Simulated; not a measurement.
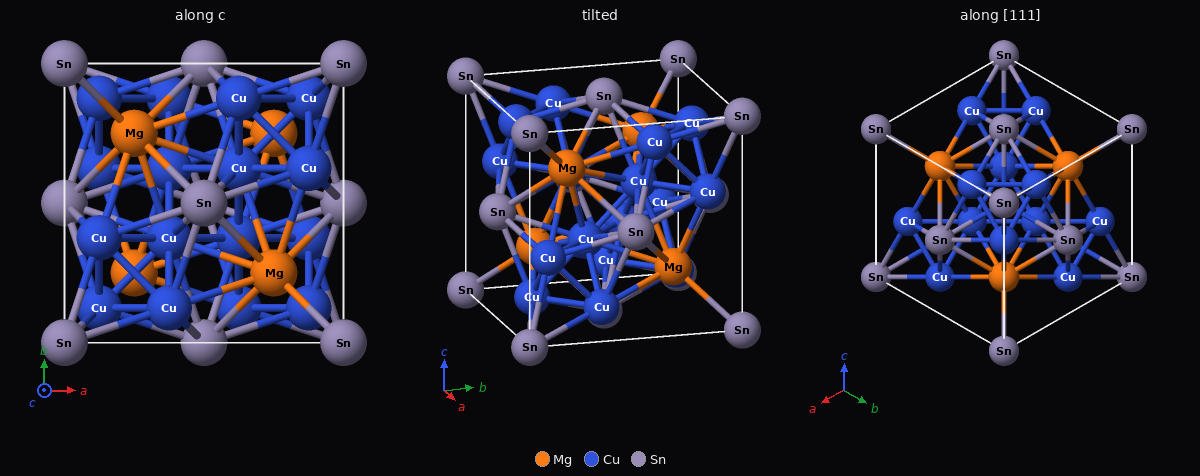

Shown here is a ball-and-stick view of the crystal, taken along the c axis, slightly off an axis and along [111]. The parallelepiped is the conventional unit cell.

Edges and angles: a = 6.939 Å, b = 6.939 Å, c = 6.939 Å, α = 90.00°, β = 90.00°, γ = 90.00°.

Bonding distances used: Cu–Cu up to 2.74 Å, Cu–Mg up to 3.22 Å, Cu–Sn up to 3.22 Å, Mg–Sn up to 3.30 Å (cut-off distances).

The composition is MgCu$_{4}$Sn.

### To which lattice type does it belong?

Face-centred cubic.

### What does the coordination shell of Cu look like?

Six Cu, three Mg and three Sn (about 2.5 Å to Cu, 2.9 Å to Mg, 2.9 Å to Sn).

### In how many dimensions do the bonds extend?

The bonds build a three-dimensional framework.

It derives from a structure based on an entry of the Crystallography Open Database. The cell was then strained or its atoms displaced on purpose. The atoms were relaxed in a fixed cell with DFT PBE, scalar-relativistic, plane waves, PAW.

At this level of theory the cell isn't at rest (compressed, at 7 GPa), so its distances can differ from those at equilibrium, the more so the softer the solid.

The PBE relaxation behind this (6 atoms in its input) took 49 s of wall time on one thread of Arm Neoverse V2. Launch command: `dft run input.yaml --threads 1 --pin off --max-ram 2560MiB --backend cpu --events-out ev --progress --plain --runs-dir out`. The host was shared, so the time is rough. The program was a development build.
